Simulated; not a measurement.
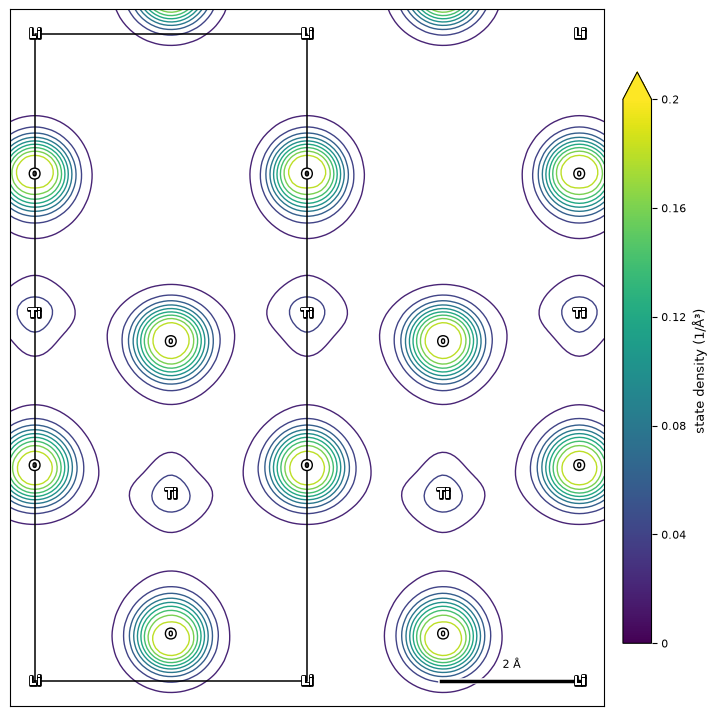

Figure. LiTi2O4. Density of the Kohn–Sham states from −7.6 to −2.4 eV about the Fermi level (a separate group of bands), scaled to one electron a cell: a map on the (010) plane of the conventional cell.

Space group Imm2; the calculation finds a residual pressure of about −7 GPa at this fixed cell. It comes out metallic at this level (no spin, no Hubbard term), which in such compounds can be an artefact. The cell comes from a database of computed structures, not from a measurement.

The calculation used DFT PBEsol, scalar-relativistic, plane waves, PAW.

The plotted fields are those of the smooth pseudo-waves, so they aren't physical inside the PAW spheres.

**Which atoms and orbitals make up these states?**

Löwdin projections on the PAW files' atomic orbitals give O 2p (80 %) and Ti 3d (15 %).
- In space (atomic cells sized by Bader volumes) the density divides as O about 90 %, Ti about 10 % and Li little.
- The group holds 24 electrons when full, in the cell of the calculation (7 atoms).

Time and hardware: of two timed runs behind this (inputs of 7 atoms), the shorter took 13 s of wall time and the longer 41 s, on 2 threads of Intel Xeon at 2.7 GHz. The hosts were shared, and the program was a development build.
